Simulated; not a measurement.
Take the following structure.

```cif
data_structure
_symmetry_space_group_name_H-M 'P 1'
_symmetry_Int_Tables_number 1
_cell_length_a 5.1516
_cell_length_b 5.1516
_cell_length_c 13.8690
_cell_angle_alpha 90.000
_cell_angle_beta 90.000
_cell_angle_gamma 120.000
_cell_volume 318.76
loop_
_atom_site_label
_atom_site_type_symbol
_atom_site_fract_x
_atom_site_fract_y
_atom_site_fract_z
_atom_site_occupancy
Li1 Li 0.66667 0.33333 0.05183 1
Li2 Li 0.00000 0.00000 0.21850 1
Nb1 Nb 0.66667 0.33333 0.33328 1
Nb2 Nb 0.33333 0.66667 0.16661 1
O1 O 0.01050 0.38222 0.26991 1
O2 O 0.37173 0.98950 0.26991 1
O3 O 0.61778 0.62827 0.26991 1
O4 O 0.28444 0.32284 0.10325 1
O5 O 0.67716 0.96161 0.10325 1
O6 O 0.03839 0.71556 0.10325 1
Li3 Li 0.33333 0.66667 0.38517 1
Li4 Li 0.66667 0.33333 0.55183 1
Nb3 Nb 0.33333 0.66667 0.66661 1
Nb4 Nb 0.00000 0.00000 0.49995 1
O7 O 0.67716 0.71556 0.60325 1
O8 O 0.03839 0.32284 0.60325 1
O9 O 0.28444 0.96161 0.60325 1
O10 O 0.95111 0.65617 0.43658 1
O11 O 0.34383 0.29494 0.43658 1
O12 O 0.70506 0.04889 0.43658 1
Li5 Li 0.00000 0.00000 0.71850 1
Li6 Li 0.33333 0.66667 0.88517 1
Nb5 Nb 0.00000 0.00000 0.99995 1
Nb6 Nb 0.66667 0.33333 0.83328 1
O13 O 0.34383 0.04889 0.93658 1
O14 O 0.70506 0.65617 0.93658 1
O15 O 0.95111 0.29494 0.93658 1
O16 O 0.61778 0.98950 0.76991 1
O17 O 0.01050 0.62827 0.76991 1
O18 O 0.37173 0.38222 0.76991 1
```

### Describe what this structure looks like.

Formula: LiNbO$_{3}$. Its lattice is rhombohedral (trigonal R), its space group R3c (No. 161). There are 30 atoms in the cell: 6 Li, 6 Nb, 18 O. The polyhedra are NbO6 octahedra; they share corners. Around each Li lie six O at 2.07 to 2.24 Å. About every Nb there are six O in a distorted octahedral arrangement at 1.88 to 2.13 Å. The coordination shell of O holds two Li and two Nb (2.07 to 2.24 Å to Li, 1.88 to 2.13 Å to Nb). The bonds build a three-dimensional framework.

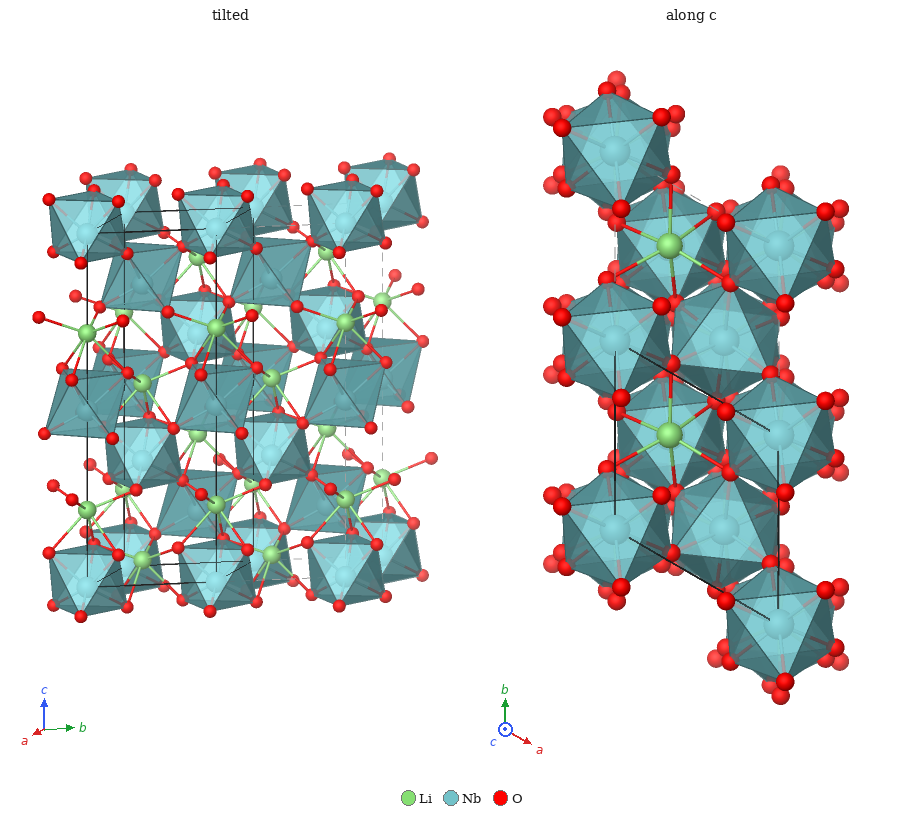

Polyhedral drawing of the structure, looking slightly off an axis and along the c axis. The solid frame is a single conventional unit cell within a 1×2×1 block. Some atoms of the next cells are drawn as well. Colours: lithium green, niobium teal, oxygen red.

Origin of the cell: a measured structure from the Crystallography Open Database. Earlier steps of the study may have refined or changed the cell and positions. A calculation with the program used it as input.

Time and hardware: the PBE+D3(BJ) single point behind this (10 atoms in its input) needed 5.2 s on 2 threads of Arm Neoverse V2, with a peak memory of 0.41 GiB. The command was `dft run input.yaml --threads 2 --pin off --max-ram 5120MiB --backend cpu --events-out ev --progress --plain --runs-dir out`. The host was shared, so the time is rough. The program was a development build.
